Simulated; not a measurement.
Start from this file.

```cif
data_structure
_symmetry_space_group_name_H-M 'P 1'
_symmetry_Int_Tables_number 1
_cell_length_a 3.6300
_cell_length_b 3.6300
_cell_length_c 5.8500
_cell_angle_alpha 90.000
_cell_angle_beta 90.000
_cell_angle_gamma 120.000
_cell_volume 66.76
loop_
_atom_site_label
_atom_site_type_symbol
_atom_site_fract_x
_atom_site_fract_y
_atom_site_fract_z
_atom_site_occupancy
Zr1 Zr 0.00000 0.00000 0.00000 1
S1 S 0.33333 0.66667 0.24920 1
S2 S 0.66667 0.33333 0.75080 1
```

Question: Interpret the file: composition, symmetry and coordination.

Answer: The structure is one of ZrS₂. Space group P-3m1 (No. 164), lattice primitive hexagonal. Type of structure: cadmium iodide (CdI₂, 1T) type. Cell content 1 Zr, 2 S; Z = 1. Zr bonds to six S in an octahedral arrangement at 2.55 Å. Each S is bonded to three Zr in a trigonal pyramidal arrangement at 2.55 Å. Some metal-metal contacts may not be counted. The contacts within bonding distance build ZrS2 layers parallel to (001).

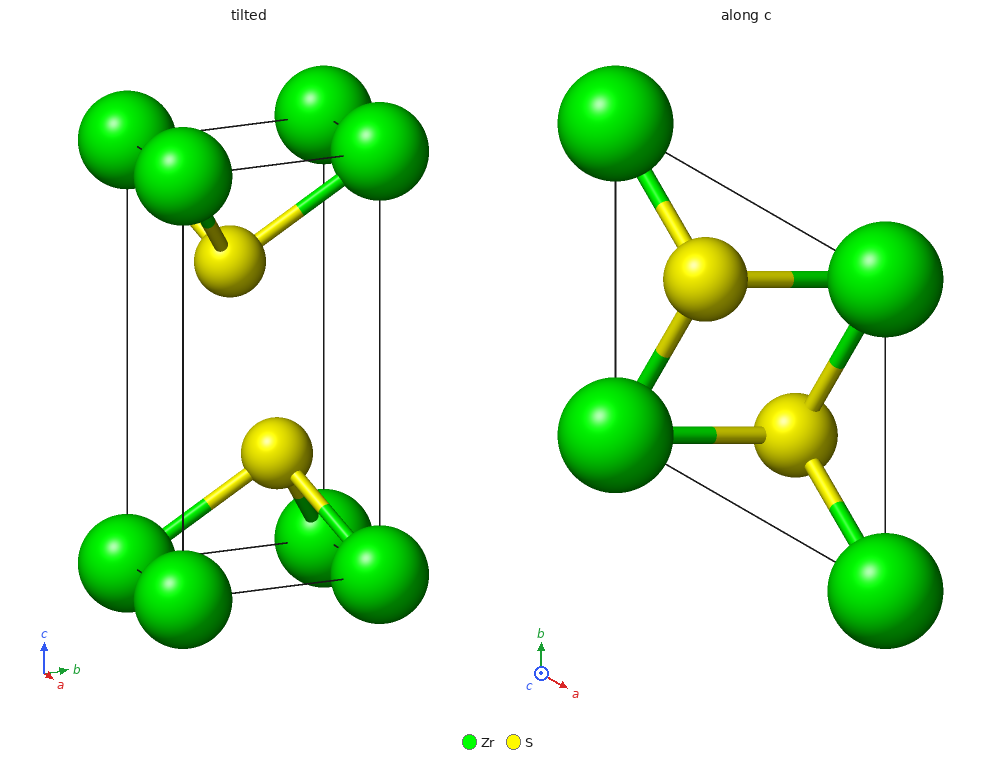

Shown here is a ball-and-stick view of the crystal, taken slightly off an axis and along the c axis. The wireframe shows the conventional unit cell.

The starting point was a structure as deposited in the Crystallography Open Database. Earlier steps of the study, as a rule a relaxation of our own, may have changed the cell and positions, so they can lie some per cent off the listed ones. An electronic-structure calculation with the program was run on it.

Time and hardware: a run of the PBEsol single point behind this (3 atoms in its input) took 15 s (wall time) on one thread of Intel Xeon at 2.5 GHz (Skylake/Cascade Lake), with a peak memory of 0.41 GiB. The command was `dft run input.yaml --threads 1 --pin off --max-ram 2560MiB --backend cpu --events-out ev --progress --plain --runs-dir out`. The host was shared with other jobs. The program was a development build.
